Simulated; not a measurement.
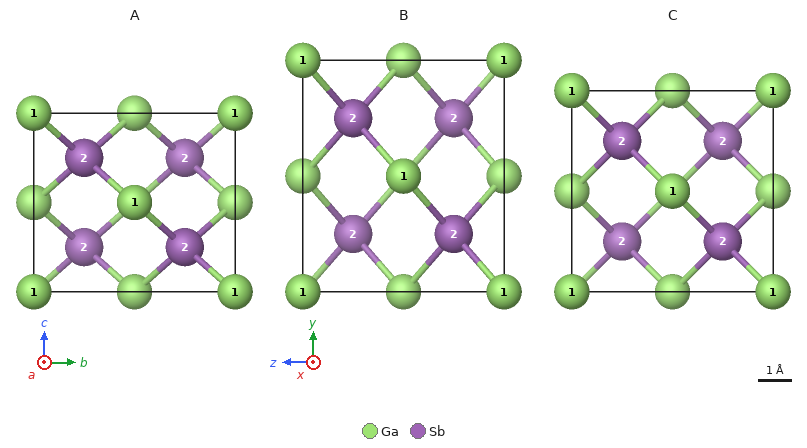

Energy scan for solid GaSb (F-43m), in which the cell is strained along y alone, with the atoms kept at their fractional coordinates. x, y and z are the Cartesian axes of the input. The picture is a ball-and-stick view of the conventional cell (4 times the calculation's cell), seen along the a axis. Lengths and directions refer to the drawn axes.

All numbers below come from DFT PBEsol, scalar-relativistic, plane waves, PAW. (plane-wave cutoff 420 eV; k-point mesh 18 × 18 × 18; occupations gaussian; smearing width 0.15 eV; no spin polarisation). Energies (free energies at the smearing named) are counted from the relaxed crystal.

### Order these geometries by energy, lowest first.

Lowest first: C (the strain 0.00, 0.0 meV/atom), A (the strain −0.1125, 99.0 meV/atom), B (the strain 0.15, 137.6 meV/atom). Over the whole scan: of the computed points the lowest is at the strain 0.00, 0.0 meV/atom. The distortion takes the space group from F-43m to I-4m2. At the strain −0.15 the cell of the drawing goes c 6.111 → 5.195 Å.

Cost: 9 of the runs behind this (PBEsol single point; inputs of 2 atoms) took 4.1 to 55 s of wall time each (median 47 s), on 1 to 2 threads of Arm Neoverse V1 or Intel Xeon 6975P-C (Granite Rapids). The hosts were shared with other jobs. The program was a development build.
